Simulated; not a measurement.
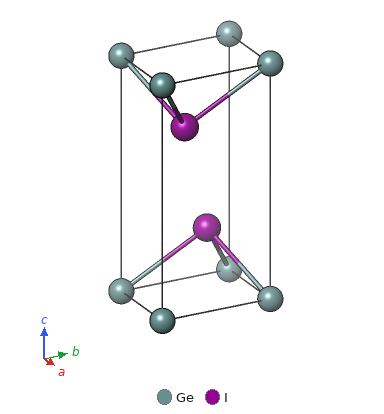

Ball-and-stick drawing of the structure, looking slightly off an axis. Atoms at the boundary of the conventional unit cell (the box) are drawn once for each face, edge or corner they touch.

Pairs joined by sticks: Ge–I up to 3.37 Å (cut-off distances).

Question: What ratio of elements does the structure have?

Answer: GeI2. The cell holds 1 Ge, 2 I, counting shared atoms by their share.

Question: Give the crystal system and centring.

Answer: Primitive hexagonal lattice; the crystal system is trigonal.

Question: Which prototype does it follow?

Answer: Cadmium iodide (CdI₂, 1T) type.

Question: How far does the bonding extend?

Answer: The bonds build GeI2 layers parallel to (001).

Provenance: a structure as deposited in the Crystallography Open Database. The cell was then strained or its atoms displaced on purpose. The program was used for an electronic-structure calculation on it.

At this level of theory the cell isn't at rest (compressed, at 6 GPa and force components up to 0.8 eV/Å), so its distances can differ from those at equilibrium, the more so the softer the solid.

Cost: the PBE single point behind this (3 atoms in its input) took 7 s (wall time) on one thread (processor not recorded). Launch command: `dft run input.yaml --threads 1 --pin off --max-ram 1228MiB --backend cpu --events-out ev --progress --plain --runs-dir out`. The program was a development build.
